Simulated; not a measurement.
**ThPt$_{2}$B$_{2}$C: density-of-states calculation (part 1 of 2)**

- system: ThPt$_{2}$B$_{2}$C (I4/mmm, 6 atoms in the cell)
- method: DFT HSE06 form with exact-exchange fraction 0.5, scalar-relativistic, plane waves, PAW, no spin polarisation

The structure derives from a Materials Project entry. Figures and captions count atoms from 1; the log counts them from 0 in places.

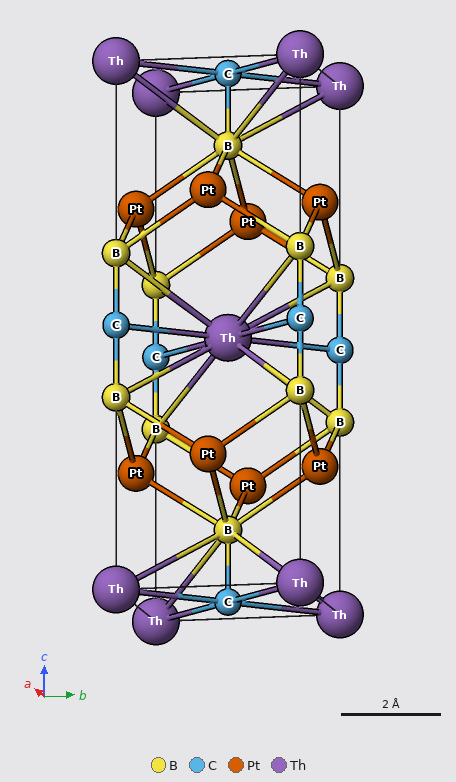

Fig. 1: The structure as given in the input (ball-and-stick view of the cell 2 times as large as that of the calculation, set on its symmetry axes, seen at an oblique angle).

## Results in brief

- outcome: converged
- space group (tolerance 0.01 Å): I4/mmm (139)
- electrons treated: 58
- free energy: −38861.2760 eV
- Fermi energy: 17.863 eV
- gap on the k-point mesh: none (metallic)
- pressure: −8.48 GPa
- largest force (length of the vector): 0.265 eV/Å
- hardware: 8 threads of Arm Neoverse V1, 24 GiB of memory available, shared host
- wall time: 43 s (CPU time 4.9 min)
- peak memory: 4.6 GiB

## Notes

Warnings of the run: the exchange loop's threshold is looser than advised for the stress; the SCF threshold is looser than advised for the printed stress. Spin–orbit coupling is left out, which matters for Pt and Th. The cell is under a tension of 8.5 GPa at this level, so it is not at its volume of zero pressure.

## Input
```yaml
crystal:
  lattice:
    - [-1.9191580087, 1.9191580087, 5.4703002945]
    - [1.9191580087, -1.9191580087, 5.4703002945]
    - [1.9191580087, 1.9191580087, -5.4703002945]
  atoms:
    - { symbol: B, position: [0.6363542321, 0.6363542321, 0.0] }
    - { symbol: B, position: [0.3636457679, 0.3636457679, 0.0] }
    - { symbol: C, position: [0.5, 0.5, 0.0] }
    - { symbol: Pt, position: [0.25, 0.75, 0.5] }
    - { symbol: Pt, position: [0.75, 0.25, 0.5] }
    - { symbol: Th, position: [0.0, 0.0, 0.0] }
basis:
  ecutwfc: 420
  ecutrho_ratio: 4
kpoints:
  mp_grid: { grid: [6, 6, 6] }
hamiltonian:
  xc: { preset: hse06, exx: { coeff: 0.5, omega: 0.20787 } }
scf:
  occupations: { method: gaussian, width: 0.05 }
  n_extra_bands: 15
output:
  forces: true
  stress: true
  eigenvalues: true
  populations: true
  hubbard: { sites: [{ species: Th, l: f }] }
  dos: { projected: true, de: 0.02 }
```

Launch command:
```bash
dft run input.yaml --threads 8 --pin off --max-ram 12288MiB --backend cpu --events-out ev --progress --plain --runs-dir out
```

## Log
```
Warning: output.stress: scf.convergence.dr2_threshold = 1e-7 eV (the SCF's general default) is looser than the 6e-10 eV advised for a printed stress (1e-10 eV for each atom of the cell: 6). What an SCF threshold leaves in a stress goes as its square root, and in the free energy as the threshold itself, and one threshold admits the most on a small cell: of the crystals measured, under no hybrid functional and no lock of the moments, on runs that ended without the residual-converged pass, on stresses that held no estimate of that error, the worst erred by over 100 MPa in a component at 1e-7 eV an atom and by under 5 at 1e-10. Set scf.convergence.dr2_threshold to 6e-10 eV or tighter. The threshold is an SCF's pass mark: one that does not reach it within its budget of iterations ends unconverged, or closes short of it on a stop that the run arms, and scf.convergence.dr2_threshold's page says what that costs each kind of run
Warning: output.stress: scf.exx.energy_threshold = 1e-6 eV is looser than the 6e-8 eV advised for a stress under a hybrid functional (1e-8 eV for each atom of the cell: 6). Every SCF of the exchange loop can meet its threshold on dr2 while the loop round them stops early: no threshold on dr2 bounds what that leaves in the stress. Set scf.exx.energy_threshold to 6e-8 eV or tighter. The threshold is the loop's pass mark: a loop that does not reach it within its budget of cycles ends unconverged, and scf.exx.energy_threshold's page has the law
basis.fft_grid_basis auto: the FFT boxes are laid along the combinations [[1, 0, 1], [0, 1, 1], [0, 0, 1]] of the cell's own vectors, 3.838, 3.838 and 6.107 Å long. The dense box has 27×27×45 points. Along the cell's own vectors, as sized, it would have 45×45×45, 2.78 times as many. Of the 16 symmetry operations that the crystal satisfies within crystal.symmetry.tolerance (time reversal apart; of a slab, those that keep its plane) the dense box along the cell's own vectors carries 16, and the one as laid loses 12 of those. basis.fft_grid_basis: typed keeps the cell's own vectors: state it where this run's energies or levels are differenced outside the engine with another run's, or held beside a run that keeps those vectors.
Th: projections on atomic orbitals take those of the free atom [Xe 4f14 5d10] 5f0 6s2 6p6 6d2 7s2, of charge +0.00 (hamiltonian.pseudopotentials.projection_atoms); the dataset's partial waves leave at most 9.8e-5 of an orbital's norm unspanned inside its sphere
scf.n_extra_bands = 15 over 29 filled bands (N_el = 58.0): the run solves 44 bands
Engine: dft, aarch64-unknown-linux-gnu
Pseudopotentials: kind: paw
Pseudopotential: B, paw, valence charge 3, recommended cutoff 420 eV (normal), B.paw
Pseudopotential: C, paw, valence charge 4, recommended cutoff 420 eV (normal), C.paw
Pseudopotential: Pt, paw, valence charge 18, recommended cutoff 420 eV (normal), Pt.paw
Pseudopotential: Th, paw, valence charge 12, recommended cutoff 420 eV (normal), Th.paw
Functional definition: unnamed
  parameter a_1 = 0.5
  parameter omega_1 = 0.20787/angstrom
  exchange = pbe_x + (-a_1)*pbe_x_sr(omega_1) + a_1*exact_x_sr(omega_1)
  correlation = pbe_c
Crystal: 6 atoms, lattice volume = 80.592 Å³
Basis set: ecut = 420 eV, 1599 PW (Γ), FFT grids on a1+a3, a2+a3, a3, exchange–correlation on 54×54×90 points (8 copies of the dense FFT grid, shifted against one another)
Bands: 44, of which v1, the nominal top of the filled ones, is band 29 counted from 1 (28 counted from 0)
Symmetry: 16 space group operations
Space group: I4/mmm (ITA 139), of the structure as read, at distance tolerance 4.3e-5 Å
k-points: 30 of 216
Non-local potential: B, projectors of the file, l = 0: 2, l = 1: 2, l = 2: 1
Non-local potential: C, projectors of the file, l = 0: 2, l = 1: 2, l = 2: 1
Non-local potential: Pt, projectors of the file, l = 0: 3, l = 1: 2, l = 2: 2, l = 3: 1
Non-local potential: Th, projectors of the file, l = 0: 3, l = 1: 2, l = 2: 2, l = 3: 3
PAW form: soft (Blöchl's): semilocal exchange-correlation on the pseudo side does not see the compensation charge
PAW frozen core: B, regenerated for the run's functional, and the local potential with it (the file was generated under x = pbe(κ = 0.804, μ = 0.2195149727645171), c = pbe(β = 0.06672455060314922))
PAW frozen core: C, regenerated for the run's functional, and the local potential with it (the file was generated under x = pbe(κ = 0.804, μ = 0.2195149727645171), c = pbe(β = 0.06672455060314922))
PAW frozen core: Pt, regenerated for the run's functional, and the local potential with it (the file was generated under x = pbe(κ = 0.804, μ = 0.2195149727645171), c = pbe(β = 0.06672455060314922))
PAW frozen core: Th, regenerated for the run's functional, and the local potential with it (the file was generated under x = pbe(κ = 0.804, μ = 0.2195149727645171), c = pbe(β = 0.06672455060314922))
PAW one-centre angular grid: B, 110 points (default); XC on 64 Gauss nodes
PAW one-centre angular grid: C, 110 points (default); XC on 64 Gauss nodes
PAW one-centre angular grid: Pt, 590 points (default); XC on 64 Gauss nodes
PAW one-centre angular grid: Th, 590 points (default); XC on 64 Gauss nodes
Initial density: superposition of atomic densities (neutral atoms: chi_scale 0, normalization atom), corrected by the library's trained network
Initial wavefunctions: pseudopotential atomic-orbital guess
Functional: x = pbe(κ = 0.804, μ = 0.2195149727645171), c = pbe(β = 0.06672455060314922), warm-up for x = pbe(κ = 0.804, μ = 0.2195149727645171) + 0.5 (exact − pbe) at short range (hse, ω = 0.20787 Å⁻¹), c = pbe(β = 0.06672455060314922)
SCF iter   1: F=—  HF=-38846.340999 eV  |F-HF|=—  |Δ(HF+E_count)|=         —  Δρ=1.09e-2  dr2=1.33e-1  ethr=1.77e-3  ⟨swp⟩=5.3  Hψ=5561  notcnv=0
preconditioner: auto → none  [insulator: Δε(μ)=0.077 eV  Ē_g=10.332 eV  σ=0.050 eV  W_gap=0.50  n_scr=24 (ndim 8)  ℏωp=26.2 eV  f_vac=0.000  D(μ)=2.87/eV (n_scr^D=24)]
iter 2 solved again at ethr=5.78e-6 eV; its pass at ethr=2.30e-4 eV (dr2=3.35e-3 eV) is discarded
SCF iter   2: F=—  HF=-38846.322139 eV  |F-HF|=—  |Δ(HF+E_count)|=   1.89e-2  Δρ=2.37e-3  dr2=2.91e-3  ethr=5.78e-6  ⟨swp⟩=3.5  Hψ=5436  notcnv=0  defer=3
eigensolver tolerance schedule: the retry pair's looser diagonalisation over-reported the residual by 0.15 of it (diagonalisation noise at 0.16 of the residual, at the tolerance the schedule requests for it); recorded, not acted on — ethr = c·dr2/N_el stays at c = 1.0e-1
preconditioner: auto → Kerker (q_TF=auto, 2.583 Å⁻¹)  [metal: Δε(μ)=0.010 eV  Ē_g=10.377 eV  σ=0.050 eV  W_gap=0.11  n_scr=24 (ndim 8)  ℏωp=26.2 eV  f_vac=0.000  D(μ)=3.51/eV (n_scr^D=32)]
SCF iter   3: F=—  HF=-38846.322507 eV  |F-HF|=—  |Δ(HF+E_count)|=   3.68e-4  Δρ=1.11e-3  dr2=5.70e-4  ethr=5.01e-6  ⟨swp⟩=2.2  Hψ=2214  notcnv=0  defer=3
SCF iter   4: F=—  HF=-38846.322598 eV  |F-HF|=—  |Δ(HF+E_count)|=   9.06e-5  Δρ=4.27e-4  dr2=2.08e-4  ethr=9.82e-7  ⟨swp⟩=3.0  Hψ=2686  notcnv=0  defer=1
SCF iter   5: F=—  HF=-38846.322581 eV  |F-HF|=—  |Δ(HF+E_count)|=   1.74e-5  Δρ=1.01e-4  dr2=1.20e-5  ethr=3.58e-7  ⟨swp⟩=2.0  Hψ=2206  notcnv=0
SCF iter   6: F=—  HF=-38846.322581 eV  |F-HF|=—  |Δ(HF+E_count)|=   3.49e-7  Δρ=4.02e-5  dr2=1.35e-6  ethr=2.07e-8  ⟨swp⟩=3.9  Hψ=2527  notcnv=0
SCF iter   7: F=—  HF=-38846.322581 eV  |F-HF|=—  |Δ(HF+E_count)|=   8.21e-8  Δρ=7.81e-6  dr2=5.67e-8  ethr=2.33e-9  ⟨swp⟩=3.3  Hψ=2332  notcnv=0
SCF iter   8: F=—  HF=-38846.322581 eV  |F-HF|=—  |Δ(HF+E_count)|=   6.58e-9  Δρ=3.48e-6  dr2=1.27e-8  ethr=9.78e-11  ⟨swp⟩=3.9  Hψ=3038  notcnv=0
SCF iter   9: F=-38846.322581 eV  HF=-38846.322581 eV  |F-HF|=3.78e-10  |Δ(HF+E_count)|=   1.59e-9  Δρ=6.24e-7  dr2=4.72e-10  ethr=2.19e-11  ⟨swp⟩=2.0  Hψ=2197  notcnv=0
SCF 1 converged in 9 iterations: F = -38846.322581 eV  dr2 = 4.72e-10
  greatest PAW one-centre occupation: 1.000 electrons in one spin orbital (limit 2), on the Pt atom at site 4 (counted from 0), in its partial waves of l = 0
Initial density: handed on by an earlier stage of this run
Initial wavefunctions: those handed on with the density
Functional: x = pbe(κ = 0.804, μ = 0.2195149727645171) + 0.5 (exact − pbe) at short range (hse, ω = 0.20787 Å⁻¹), c = pbe(β = 0.06672455060314922)
Exchange kernel: α = 0.5000, screened, ω = 0.2079 Å⁻¹, Wigner–Seitz truncation, v(0) = 1046.7427 eV·Å³, q-mesh 6×6×6, nearest image of the exchange supercell L = 23.03 Å, pair-density grid 25×25×40, without the augmentation charges, whose exchange is taken in its separable form by FFT convolution over the k-point mesh (the finest that the files' search goes to), smooth part of the exact exchange by density-matrix convolution
Frozen-core exchange: fock
iter 1 solved again at ethr=2.61e-3 eV; its pass at ethr=1.00e-1 eV (dr2=1.52e0 eV) is discarded
SCF iter   1: F=—  HF=-38861.559703 eV  |F-HF|=—  |Δ(HF+E_count)|=         —  Δρ=2.65e-2  dr2=1.62e0  ethr=2.61e-3  ⟨swp⟩=4.3  Hψ=5898  notcnv=0
preconditioner: auto → Kerker (q_TF=auto, 2.583 Å⁻¹)  [metal: Δε(μ)=0.046 eV  Ē_g=14.668 eV  σ=0.050 eV  W_gap=0.45  n_scr=24 (ndim 8)  ℏωp=26.2 eV  f_vac=0.000  D(μ)=2.05/eV (n_scr^D=10)]
SCF iter   2: F=—  HF=-38861.458248 eV  |F-HF|=—  |Δ(HF+E_count)|=   1.01e-1  Δρ=1.61e-2  dr2=7.32e-1  ethr=2.61e-3  ⟨swp⟩=2.2  Hψ=2645  notcnv=0
SCF iter   3: F=—  HF=-38861.296069 eV  |F-HF|=—  |Δ(HF+E_count)|=   1.62e-1  Δρ=9.67e-3  dr2=1.01e-1  ethr=1.24e-3  ⟨swp⟩=3.9  Hψ=3260  notcnv=0
SCF iter   4: F=—  HF=-38861.283234 eV  |F-HF|=—  |Δ(HF+E_count)|=   1.28e-2  Δρ=3.26e-3  dr2=2.47e-2  ethr=1.46e-4  ⟨swp⟩=3.8  Hψ=3603  notcnv=0
SCF iter   5: F=—  HF=-38861.278172 eV  |F-HF|=—  |Δ(HF+E_count)|=   5.06e-3  Δρ=1.19e-3  dr2=2.16e-3  ethr=4.04e-5  ⟨swp⟩=3.5  Hψ=3106  notcnv=0
SCF iter   6: F=-38861.277745 eV  HF=-38861.277779 eV  |F-HF|=3.36e-5  |Δ(HF+E_count)|=   3.93e-4  Δρ=1.93e-4  dr2=4.78e-5  ethr=3.36e-6  ⟨swp⟩=3.7  Hψ=2540  notcnv=0  defer=2
SCF 2 stopped early in 6 iterations: F = -38861.277745 eV  dr2 = 4.78e-5
  Residual-converged pass: ⟨swp⟩=5.0  Hψ=4289  notcnv=0  max |occ|·‖R‖ = 6.5e-6 eV (tolerance 6.7e-6 eV)  dr2=4.88e-5  dr2_onsite=6.62e-7  max |Δocc| = 2.7e-7
  greatest PAW one-centre occupation: 1.001 electrons in one spin orbital (limit 2), on the Pt atom at site 4 (counted from 0), in its partial waves of l = 0
hybrid outer 1: dexx = +1.847e-1 eV, tail = 8.37e-4 eV
Exchange kernel: α = 0.5000, screened, ω = 0.2079 Å⁻¹, Wigner–Seitz truncation, v(0) = 1046.7427 eV·Å³, q-mesh 6×6×6, nearest image of the exchange supercell L = 23.03 Å, pair-density grid 25×25×40, without the augmentation charges, whose exchange is taken in its separable form by FFT convolution over the k-point mesh (the finest that the files' search goes to), smooth part of the exact exchange by density-matrix convolution
Frozen-core exchange: fock
```
